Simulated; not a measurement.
## Run report: Ge, geometry relaxation (part 3 of 4)

Continued. System: Ge (16 atoms in the cell). Method: DFT PBE, scalar-relativistic, plane waves, PAW; cutoff 420 eV, 1×1×10 k-mesh, Gaussian smearing of 0.05 eV, collinear spins. The structure derives from an entry of the Crystallography Open Database. The run did not end well. It belongs to a series of runs on one base structure; here: wire along [0 0 1], 16 atoms a period. The run did not end well; see the last part.

Geometry of the input (Å; fractional positions):
```
16.2000  0.0000  0.0000
0.0000  16.5000  0.0000
0.0000  0.0000  5.7611
Ge 0.5445  0.5436  0.5000
Ge 0.2777  0.4564  0.2500
Ge 0.6334  0.4564  0.2500
Ge 0.5445  0.3691  0.0000
Ge 0.5445  0.7182  0.0000
Ge 0.2777  0.6309  0.7500
Ge 0.6334  0.2818  0.7500
Ge 0.6334  0.6309  0.7500
Ge 0.3666  0.5436  0.0000
Ge 0.7223  0.5436  0.0000
Ge 0.4555  0.4564  0.7500
Ge 0.3666  0.3691  0.5000
Ge 0.3666  0.7182  0.5000
Ge 0.7223  0.3691  0.5000
Ge 0.4555  0.2818  0.2500
Ge 0.4555  0.6309  0.2500
```

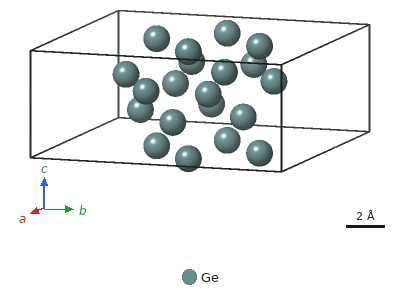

Figure 1. The geometry at step 4 of the log (spheres-only view of the cell of the calculation, with the vacuum cut short, seen slightly off an axis).

**Output, continued**
```
relax step  16: F+E_penalty+E_count = -68713.23208947 eV  Δ(F+E_penalty+E_count) = -6.636e-2 eV  max|allowed force component| = 1.797e-1 eV/Å  Δτ_max = 0.1000 Å  P = -0.029 GPa  Ω = 1547.533 Å³  energy of the carried Pulay correction = -2.846e-4 eV  fix = [a, b, alpha, beta, gamma]  reactions: a -0.052, b -0.039 GPa; alpha -0.011, beta -0.006, gamma -0.068 GPa/rad  (17 SCF iters, accepted)
Crystal: 16 atoms, lattice volume = 1547.940 Å³
Basis set: ecut = 420 eV, 30319 PW (Γ), exchange–correlation on 240×240×80 points (8 copies of the dense FFT grid, shifted against one another)
iter 1 solved again at ethr=1.40e-5 eV; its pass at ethr=3.10e-3 eV (dr2=3.14e-2 eV) is discarded
SCF iter   1: F=—  HF=-68713.168385 eV  |F-HF|=—  |Δ(HF+E_count)|=         —  Δρ=3.65e-3 (↑2.46e-3 ↓3.65e-3)  dr2=3.18e-2  dr2_m=1.22e-1  M=-0.001 μB ∫|m|=0.062 μB  β_m=0.30  ethr=1.40e-5  ⟨swp⟩=4.8  Hψ=6607  notcnv=0
preconditioner: auto → Resta (q_TF=auto, 1.977 Å⁻¹)  ε∞=1.4  [insulator: Δε(μ)=0.168 eV  Ē_g=21.824 eV  σ=0.050 eV  W_gap=0.98  n_scr=210 (ndim 8)  ℏωp=14.1 eV  f_vac=0.713  D(μ)=0.35/eV (n_scr^D=0)  ε∞_Penn≈1.4  vacuum switching on, ρ_ref=3.5e-2 e/Å³]
spin=Collinear: Resta preconditioning applied to the charge; magnetization (m = ρ↑ − ρ↓) channel mixes plain (no charge-response kernel on spin).
SCF iter   2: F=—  HF=-68713.214173 eV  |F-HF|=—  |Δ(HF+E_count)|=   4.58e-2  Δρ=2.55e-3 (↑1.75e-3 ↓2.55e-3)  dr2=1.35e-2  dr2_m=6.06e-2  M=-0.000 μB ∫|m|=0.046 μB  β_m=0.63  ethr=1.40e-5  ⟨swp⟩=1.0  Hψ=1677  notcnv=0
SCF iter   3: F=—  HF=-68713.265450 eV  |F-HF|=—  |Δ(HF+E_count)|=   5.13e-2  Δρ=2.55e-4 (↑2.33e-4 ↓2.55e-4)  dr2=2.62e-2  dr2_m=1.93e-4  M=-0.000 μB ∫|m|=0.008 μB  β_m=0.47  ethr=6.03e-6  ⟨swp⟩=2.0  Hψ=2455  notcnv=0
SCF iter   4: F=—  HF=-68713.261279 eV  |F-HF|=—  |Δ(HF+E_count)|=   4.17e-3  Δρ=6.99e-5 (↑6.99e-5 ↓6.05e-5)  dr2=1.28e-3  dr2_m=2.22e-5  M=-0.000 μB ∫|m|=0.006 μB  β_m=0.40  ethr=6.03e-6  ⟨swp⟩=2.0  Hψ=1981  notcnv=0
SCF iter   5: F=—  HF=-68713.261103 eV  |F-HF|=—  |Δ(HF+E_count)|=   1.76e-4  Δρ=3.15e-5 (↑3.15e-5 ↓2.68e-5)  dr2=1.74e-5  dr2_m=6.93e-6  M=-0.000 μB ∫|m|=0.005 μB  β_m=0.48  ethr=5.70e-7  ⟨swp⟩=2.0  Hψ=1885  notcnv=0
SCF iter   6: F=—  HF=-68713.261027 eV  |F-HF|=—  |Δ(HF+E_count)|=   7.61e-5  Δρ=1.30e-5 (↑1.28e-5 ↓1.30e-5)  dr2=3.95e-6  dr2_m=1.56e-6  M=-0.000 μB ∫|m|=0.002 μB  β_m=0.57  ethr=7.77e-9  ⟨swp⟩=2.0  Hψ=3002  notcnv=0  defer=3
SCF iter   7: F=—  HF=-68713.261031 eV  |F-HF|=—  |Δ(HF+E_count)|=   3.56e-6  Δρ=6.18e-6 (↑5.65e-6 ↓6.18e-6)  dr2=1.05e-5  dr2_m=2.34e-7  M=-0.000 μB ∫|m|=0.001 μB  β_m=0.44  ethr=1.76e-9  ⟨swp⟩=2.0  Hψ=2984  notcnv=0  defer=3
SCF iter   8: F=—  HF=-68713.261030 eV  |F-HF|=—  |Δ(HF+E_count)|=   1.23e-6  Δρ=2.90e-6 (↑2.43e-6 ↓2.90e-6)  dr2=3.11e-7  dr2_m=8.27e-8  M=-0.000 μB ∫|m|=0.001 μB  β_m=0.45  ethr=1.76e-9  ⟨swp⟩=2.0  Hψ=1873  notcnv=0  defer=3
SCF iter   9: F=—  HF=-68713.261030 eV  |F-HF|=—  |Δ(HF+E_count)|=   1.26e-7  Δρ=1.21e-6 (↑1.10e-6 ↓1.21e-6)  dr2=2.76e-8  dr2_m=1.66e-8  M=-0.000 μB ∫|m|=0.000 μB  β_m=0.50  ethr=1.39e-10  ⟨swp⟩=2.0  Hψ=2022  notcnv=0  defer=3
SCF iter  10: F=—  HF=-68713.261030 eV  |F-HF|=—  |Δ(HF+E_count)|=   3.81e-8  Δρ=5.20e-7 (↑5.20e-7 ↓5.13e-7)  dr2=1.80e-8  dr2_m=3.01e-9  M=-0.000 μB ∫|m|=0.000 μB  β_m=0.45  ethr=1.23e-11  ⟨swp⟩=2.9  Hψ=2980  notcnv=0  defer=3
SCF iter  11: F=—  HF=-68713.261030 eV  |F-HF|=—  |Δ(HF+E_count)|=   4.25e-9  Δρ=2.51e-7 (↑2.51e-7 ↓2.45e-7)  dr2=6.19e-10  dr2_m=7.03e-10  M=-0.000 μB ∫|m|=0.000 μB  β_m=0.53  ethr=8.05e-12  ⟨swp⟩=2.0  Hψ=2022  notcnv=0  defer=3
SCF iter  12: F=—  HF=-68713.261030 eV  |F-HF|=—  |Δ(HF+E_count)|=  3.93e-10  Δρ=9.44e-8 (↑9.44e-8 ↓9.18e-8)  dr2=1.44e-10  dr2_m=9.97e-11  M=0.000 μB ∫|m|=0.000 μB  β_m=0.57  ethr=1.00e-12  ⟨swp⟩=2.1  Hψ=2025  notcnv=0  defer=3
SCF iter  13: F=—  HF=-68713.261030 eV  |F-HF|=—  |Δ(HF+E_count)|=  3.06e-10  Δρ=3.54e-8 (↑2.79e-8 ↓3.54e-8)  dr2=1.34e-10  dr2_m=1.05e-11  M=0.000 μB ∫|m|=0.000 μB  β_m=0.50  ethr=1.00e-12  ⟨swp⟩=11.2  Hψ=8867  notcnv=0
```

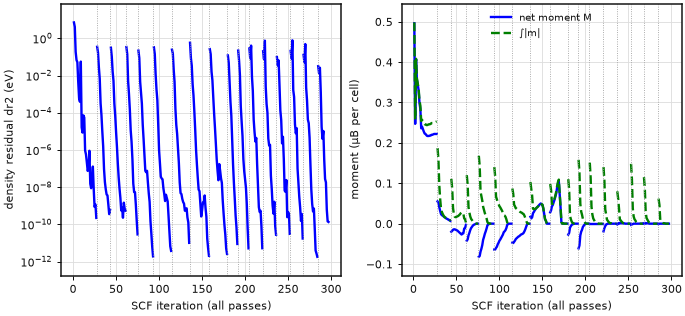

Figure 2. Convergence of the self-consistent field: density residual dr2 and magnetic moment against the SCF iteration. Dotted lines part the SCF passes that the log prints in full. The net moment goes from 0.5 to 0.0 μB per cell, and ∫|m| falls to zero.

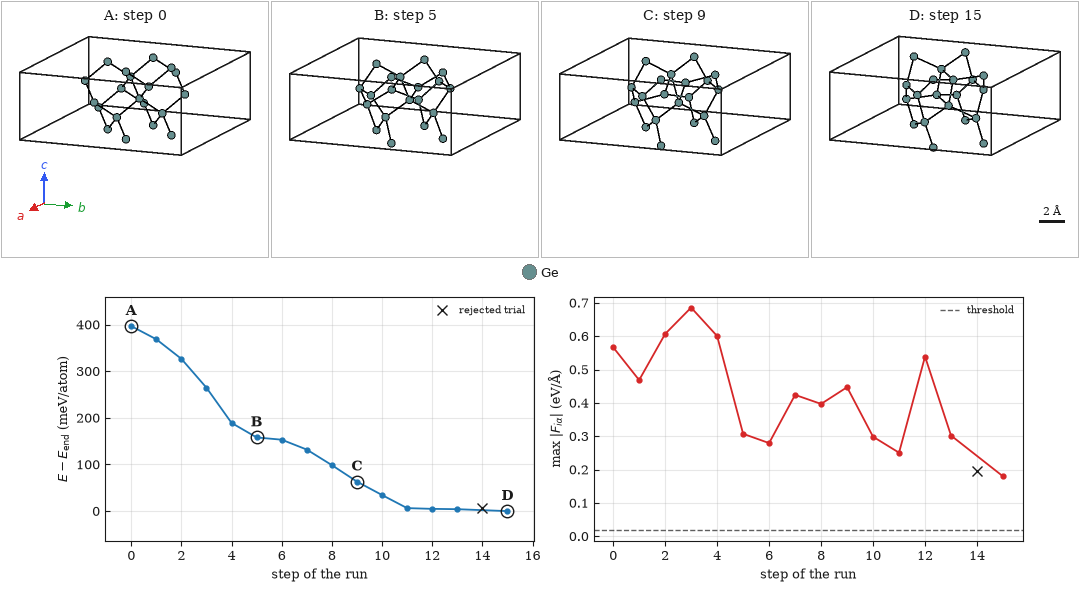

Figure 3. Frames of the relaxation (ball-and-stick view of the cell of the calculation, with the vacuum cut short, seen slightly off an axis) above the curves, on which the letters mark them (the first geometry is step 0 here and step 1 in the log).

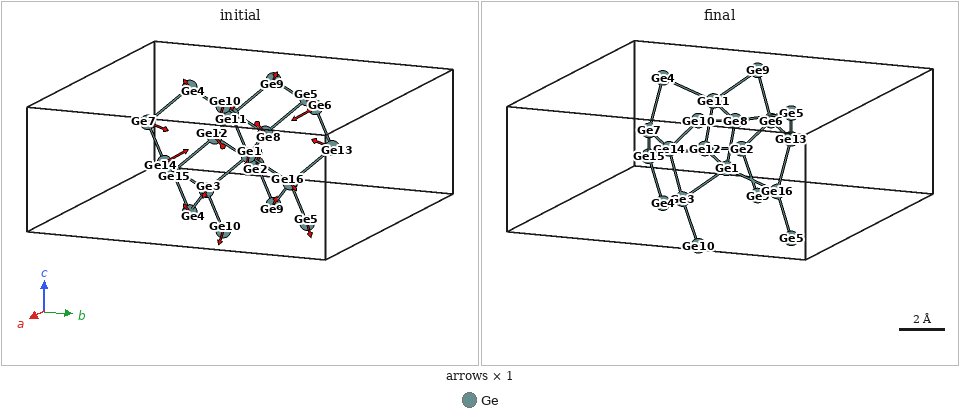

Figure 4. Before (left) and after (right) the relaxation, at one scale (ball-and-stick view of the cell of the calculation, with the vacuum cut short, seen slightly off an axis). The red arrows give the displacements (without the part carried along by the change of the cell), at true length. The run was cut off at its time limit before the relaxation converged, so the last structure is only a point on the way. The largest moves relative to the cell, 1.27 Å, are those of Ge6 and Ge14. Along the periodic axis the drawn cell goes c 5.761 → 5.790 Å (+0.5 %). Among the contacts that change: Ge10–Ge14 4.074 → 2.528 Å, Ge1–Ge12 4.074 → 2.651 Å, Ge1–Ge11 2.495 → 3.197 Å, Ge11–Ge12 2.495 → 2.650 Å. New near contacts form: Ge10–Ge14 (4.07 → 2.53 Å), Ge1–Ge12 (4.07 → 2.65 Å), Ge2–Ge6 (4.07 → 2.53 Å), Ge5–Ge13 (4.07 → 2.53 Å). Near contacts open: Ge1–Ge11 (2.49 → 3.20 Å). Among the angles that change: Ge1–Ge3–Ge14 109.5° → 79.5°, Ge3–Ge10–Ge8 109.5° → 79.6°, Ge10–Ge3–Ge14 109.5° → 133.2°. Over 15 geometry steps the energy falls by 397 meV per atom. The largest force component goes from 0.57 to 0.18 eV/Å. The line search rejected the trial step at point 14 (counted from 0) and went back. (Atoms are counted from 1 in the order of the input.)

**Trajectory as extended XYZ (Å, eV, eV/Å), 16 frames, from step=1 to step=16**
```
16
Lattice="16.2000 0.0000 0.0000 0.0000 16.5000 0.0000 0.0000 0.0000 5.7611" Properties=species:S:1:pos:R:3:forces:R:3 step=1 energy=-68706.88343 pressure_GPa=-0.23
Ge    8.8201    8.9701    2.8805    0.1113   0.1112   0.0936
Ge    4.4993    7.5299    1.4403    0.0655  -0.2324   0.3278
Ge   10.2604    7.5299    1.4403   -0.1419  -0.1197   0.1485
Ge    8.8201    6.0896    0.0000    0.1198   0.1421  -0.1483
Ge    8.8201   11.8507    0.0000    0.2325  -0.0654  -0.3276
Ge    4.4993   10.4104    4.3208    0.3079   0.0982  -0.5668
Ge   10.2604    4.6493    4.3208    0.0983   0.3076  -0.5668
Ge   10.2604   10.4104    4.3208   -0.1115  -0.1112   0.2126
Ge    5.9396    8.9701    0.0000    0.1419   0.1197  -0.1485
Ge   11.7007    8.9701    0.0000   -0.0655   0.2324  -0.3278
Ge    7.3799    7.5299    4.3208   -0.1113  -0.1112  -0.0936
Ge    5.9396    6.0896    2.8805    0.1115   0.1112  -0.2126
Ge    5.9396   11.8507    2.8805   -0.0983  -0.3076   0.5668
Ge   11.7007    6.0896    2.8805   -0.3079  -0.0982   0.5668
Ge    7.3799    4.6493    1.4403   -0.2325   0.0654   0.3276
Ge    7.3799   10.4104    1.4403   -0.1198  -0.1421   0.1483
16
Lattice="16.2000 0.0000 0.0000 0.0000 16.5000 0.0000 0.0000 0.0000 5.7757" Properties=species:S:1:pos:R:3:forces:R:3 step=2 energy=-68707.33561 pressure_GPa=-0.09
Ge    8.8266    8.9766    2.9097    0.0173   0.0171  -0.0771
Ge    4.5283    7.5305    1.4965    0.0364   0.0411   0.2202
Ge   10.2345    7.5418    1.4572    0.0487  -0.1972   0.1101
Ge    8.8082    6.1155   -0.0133    0.1975  -0.0484  -0.1101
Ge    8.8195   11.8218   -0.0524   -0.0407  -0.0361  -0.2199
Ge    4.5575   10.2895    4.1906   -0.0009  -0.3649  -0.4684
Ge   10.1394    4.7073    4.1907   -0.3648  -0.0014  -0.4682
Ge   10.2495   10.3997    4.3295   -0.0141  -0.0137   0.1560
Ge    5.9655    8.9582   -0.0133   -0.0487   0.1972  -0.1101
Ge   11.6717    8.9695   -0.0526   -0.0364  -0.0411  -0.2202
Ge    7.3734    7.5234    4.3099   -0.0173  -0.0171   0.0771
Ge    5.9505    6.1003    2.8901    0.0141   0.0137  -0.1560
Ge    6.0606   11.7927    3.0289    0.3648   0.0014   0.4682
Ge   11.6425    6.2105    3.0290    0.0009   0.3649   0.4684
Ge    7.3805    4.6782    1.4964    0.0407   0.0361   0.2199
Ge    7.3918   10.3845    1.4572   -0.1975   0.0484   0.1101
16
Lattice="16.2000 0.0000 0.0000 0.0000 16.5000 0.0000 0.0000 0.0000 5.7810" Properties=species:S:1:pos:R:3:forces:R:3 step=3 energy=-68708.00792 pressure_GPa=-0.15
Ge    8.8208    8.9709    2.8984   -0.0661  -0.0664  -0.0847
Ge    4.5456    7.5864    1.5528   -0.0309   0.2524   0.3032
Ge   10.2426    7.5161    1.4771    0.0869  -0.2224   0.0752
Ge    8.8340    6.1074   -0.0319    0.2228  -0.0866  -0.0751
Ge    8.7637   11.8046   -0.1072   -0.2513   0.0311  -0.3028
Ge    4.5735   10.1601    4.0438   -0.0126  -0.5043  -0.6067
Ge   10.0100    4.7232    4.0440   -0.5038  -0.0132  -0.6063
Ge   10.2321   10.3824    4.3364    0.0113   0.0120   0.1811
Ge    5.9574    8.9839   -0.0319   -0.0869   0.2224  -0.0752
Ge   11.6544    8.9136   -0.1075    0.0309  -0.2524  -0.3032
Ge    7.3792    7.5291    4.3278    0.0661   0.0664   0.0847
Ge    5.9679    6.1176    2.8898   -0.0113  -0.0120  -0.1811
Ge    6.1900   11.7768    3.1822    0.5038   0.0132   0.6063
Ge   11.6265    6.3399    3.1824    0.0126   0.5043   0.6067
Ge    7.4363    4.6954    1.5525    0.2513  -0.0311   0.3028
Ge    7.3660   10.3926    1.4771   -0.2228   0.0866   0.0751
16
Lattice="16.2000 0.0000 0.0000 0.0000 16.5000 0.0000 0.0000 0.0000 5.7581" Properties=species:S:1:pos:R:3:forces:R:3 step=4 energy=-68708.99866 pressure_GPa=-0.35
Ge    8.8163    8.9663    2.8698   -0.0724  -0.0722   0.0358
Ge    4.5414    7.6538    1.6126   -0.0812   0.6252   0.4937
Ge   10.2651    7.4761    1.4913    0.2072  -0.1910   0.0428
Ge    8.8741    6.0850   -0.0517    0.1909  -0.2071  -0.0426
Ge    8.6964   11.8089   -0.1726   -0.6248   0.0814  -0.4928
Ge    4.5700   10.0431    3.8726    0.2857  -0.3958  -0.6857
Ge    9.8931    4.7196    3.8729   -0.3953   0.2856  -0.6852
Ge   10.2216   10.3719    4.3403    0.0412   0.0409   0.1644
Ge    5.9349    9.0239   -0.0518   -0.2072   0.1910  -0.0428
Ge   11.6586    8.8462   -0.1731    0.0812  -0.6252  -0.4937
Ge    7.3837    7.5337    4.3278    0.0724   0.0722  -0.0358
Ge    5.9784    6.1281    2.8573   -0.0412  -0.0409  -0.1644
Ge    6.3069   11.7804    3.3247    0.3953  -0.2856   0.6852
Ge   11.6300    6.4569    3.3250   -0.2857   0.3958   0.6857
Ge    7.5036    4.6911    1.6121    0.6248  -0.0814   0.4928
Ge    7.3259   10.4150    1.4913   -0.1909   0.2071   0.0426
16
Lattice="16.2000 0.0000 0.0000 0.0000 16.5000 0.0000 0.0000 0.0000 5.6993" Properties=species:S:1:pos:R:3:forces:R:3 step=5 energy=-68710.20558 pressure_GPa=-0.31
Ge    8.8091    8.9591    2.8304    0.1436   0.1440  -0.1074
Ge    4.5371    7.7929    1.7158   -0.0169   0.5997   0.3198
Ge   10.2900    7.4483    1.4864    0.2223  -0.0207   0.0283
Ge    8.9019    6.0601   -0.0615    0.0207  -0.2220  -0.0281
Ge    8.5575   11.8132   -0.2904   -0.6004   0.0172  -0.3200
Ge    4.6323    9.9403    3.6811    0.2687  -0.2197  -0.3580
Ge    9.7905    4.7819    3.6816   -0.2201   0.2684  -0.3586
Ge   10.2092   10.3595    4.3099   -0.0632  -0.0639  -0.0517
Ge    5.9100    9.0517   -0.0615   -0.2223   0.0207  -0.0283
Ge   11.6629    8.7071   -0.2910    0.0169  -0.5997  -0.3198
Ge    7.3909    7.5409    4.2938   -0.1436  -0.1440   0.1074
Ge    5.9908    6.1405    2.8142    0.0632   0.0639   0.0517
Ge    6.4095   11.7181    3.4426    0.2201  -0.2684   0.3586
Ge   11.5677    6.5597    3.4430   -0.2687   0.2197   0.3580
Ge    7.6425    4.6868    1.7152    0.6004  -0.0172   0.3200
Ge    7.2981   10.4399    1.4863   -0.0207   0.2220   0.0281
16
Lattice="16.2000 0.0000 0.0000 0.0000 16.5000 0.0000 0.0000 0.0000 5.6436" Properties=species:S:1:pos:R:3:forces:R:3 step=6 energy=-68710.70409 pressure_GPa=-0.03
Ge    8.8379    8.9880    2.7654   -0.1983  -0.1985  -0.2976
Ge    4.5448    7.9614    1.7972   -0.0199  -0.0544   0.0956
Ge   10.3338    7.4426    1.4698    0.0037   0.0019  -0.0742
Ge    8.9076    6.0164   -0.0588   -0.0016  -0.0040   0.0736
Ge    8.3888   11.8055   -0.3859    0.0534   0.0195  -0.0969
Ge    4.6966    9.8782    3.5614    0.1231   0.1348   0.0472
Ge    9.7282    4.8460    3.5616    0.1337   0.1227   0.0471
Ge   10.1789   10.3291    4.2440    0.0209   0.0213   0.3073
Ge    5.8662    9.0574   -0.0589   -0.0037  -0.0019   0.0742
Ge   11.6552    8.5386   -0.3863    0.0199   0.0544  -0.0956
Ge    7.3621    7.5120    4.2891    0.1983   0.1985   0.2976
Ge    6.0211    6.1709    2.8105   -0.0209  -0.0213  -0.3073
Ge    6.4718   11.6540    3.4929   -0.1337  -0.1227  -0.0471
Ge   11.5034    6.6218    3.4931   -0.1231  -0.1348  -0.0472
Ge    7.8112    4.6945    1.7968   -0.0534  -0.0195   0.0969
Ge    7.2924   10.4837    1.4697    0.0016   0.0040  -0.0736
16
Lattice="16.2000 0.0000 0.0000 0.0000 16.5000 0.0000 0.0000 0.0000 5.6381" Properties=species:S:1:pos:R:3:forces:R:3 step=7 energy=-68710.78140 pressure_GPa=0.06
Ge    8.7901    8.9402    2.6823    0.1003   0.0997  -0.0926
Ge    4.5443    7.9903    1.8719   -0.1130  -0.0339  -0.0568
Ge   10.3428    7.4286    1.4205    0.1783   0.1976   0.0412
Ge    8.9216    6.0071   -0.0108   -0.1976  -0.1777  -0.0411
Ge    8.3595   11.8062   -0.4624    0.0342   0.1123   0.0571
Ge    4.7182    9.9078    3.5901   -0.1145  -0.1512   0.1035
Ge    9.7575    4.8670    3.5905   -0.1497  -0.1163   0.1041
Ge   10.1330   10.2835    4.2556   -0.2790  -0.2794   0.0075
Ge    5.8572    9.0714   -0.0109   -0.1783  -0.1976  -0.0412
Ge   11.6557    8.5097   -0.4624    0.1130   0.0339   0.0568
Ge    7.4099    7.5598    4.3653   -0.1003  -0.0997   0.0926
Ge    6.0670    6.2165    2.7921    0.2790   0.2794  -0.0075
Ge    6.4425   11.6330    3.4571    0.1497   0.1163  -0.1041
Ge   11.4818    6.5922    3.4575    0.1145   0.1512  -0.1035
Ge    7.8405    4.6938    1.8719   -0.0342  -0.1123  -0.0571
Ge    7.2784   10.4929    1.4203    0.1976   0.1777   0.0411
16
Lattice="16.2000 0.0000 0.0000 0.0000 16.5000 0.0000 0.0000 0.0000 5.6411" Properties=species:S:1:pos:R:3:forces:R:3 step=8 energy=-68711.12056 pressure_GPa=0.03
Ge    8.7542    8.9042    2.6004    0.0092   0.0090  -0.1275
Ge    4.4736    7.9990    1.9061   -0.3023  -0.2184   0.0432
Ge   10.3814    7.4516    1.3692    0.0099   0.0919  -0.1559
Ge    8.8986    5.9686    0.0410   -0.0924  -0.0095   0.1565
Ge    8.3504   11.8764   -0.4962    0.2189   0.3002  -0.0417
Ge    4.7379    9.8909    3.6212   -0.0520  -0.2043   0.0087
Ge    9.7407    4.8858    3.6220   -0.2010  -0.0554   0.0103
Ge   10.0042   10.1545    4.3220   -0.4232  -0.4240   0.3183
Ge    5.8186    9.0484    0.0411   -0.0099  -0.0919   0.1559
Ge   11.7264    8.5010   -0.4959    0.3023   0.2184  -0.0432
Ge    7.4458    7.5958    4.4510   -0.0092  -0.0090   0.1275
Ge    6.1958    6.3455    2.7294    0.4232   0.4240  -0.3183
Ge    6.4593   11.6142    3.4294    0.2010   0.0554  -0.0103
Ge   11.4621    6.6091    3.4302    0.0520   0.2043  -0.0087
Ge    7.8496    4.6236    1.9064   -0.2189  -0.3002   0.0417
Ge    7.3014   10.5314    1.3693    0.0924   0.0095  -0.1565
```

Run time: the PBE cell relaxation behind this (16 atoms in its input) was stopped at its time limit after 64 min of wall time on 4 threads of Intel Xeon at 2.5 GHz (Skylake/Cascade Lake), with a peak memory of 5.1 GiB. Launch command: `dft run input.yaml --threads 4 --pin off --max-ram 11264MiB --backend cpu --events-out ev --progress --plain --runs-dir out`. The host was shared, and the program was a development build.
